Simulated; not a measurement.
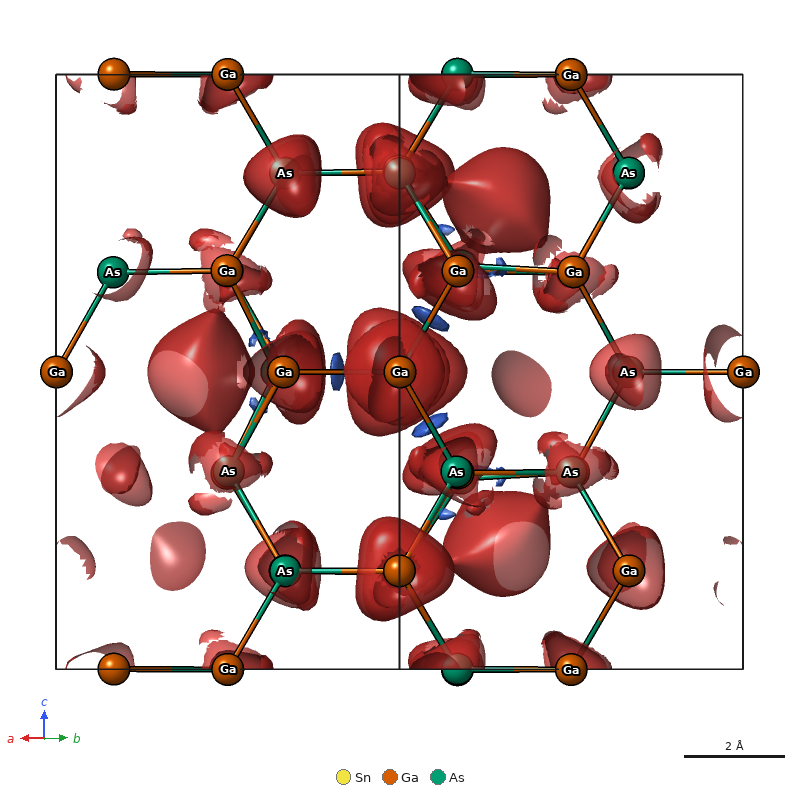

Figure. Sn on a gallium site in GaAs (48-site supercell, charge +1 at the neutral defect's positions). Change of density from the neutral defect, for each electron removed, positive where density is lost: red surfaces at +0.002 and blue ones at −0.002 1/Å³, in the supercell (defect at the centre) seen along [110] (the regions close to the nuclei are left out). Cores are masked to 0.9 Å (Sn), 0.8 Å (Ga) and 0.8 Å (As).

Host space group P6_3mc; k mesh 2×2×2, Gaussian smearing of 0.05 eV; spin-polarised; the charge is compensated by a uniform background, with no correction for the cell's size. The host cell comes from a database of computed structures, not from a measurement. The defect started at one place with small seeded moments; other sites and spin states weren't tried.

These are results of DFT PBE, scalar-relativistic, plane waves, PAW, not measurements.

In a PAW calculation such maps are meaningful between the atoms, not at the nuclei.

> Where does the charge come from or go?

The map is the change of the whole density, so it holds the host's screening as well as the carrier: under 10 % of it stands above the even share that like atoms far from the site hold, and about 15 % lies on the five atoms within 2.7 Å of the site, out of 48.
Shares are sums over atomic cells sized by the Bader volumes.
Neither charge state keeps a moment in this calculation; in the one with an odd electron count both spins share partly filled bands, which isn't shown to be the ground state.
The neutral cell has no gap at its Fermi level: its highest electrons sit in a partly filled band, so moments needn't be whole; PBE's narrow gaps, its spreading of carriers and the small cell can add to this.

Run times: 4.6 min (charged defect), 23 s (perfect supercell) and 4.5 min (neutral defect), on 8 threads of Intel(R) Xeon(R) Platinum 8259CL CPU @ 2.50GHz (Skylake/Cascade Lake), on a shared host.
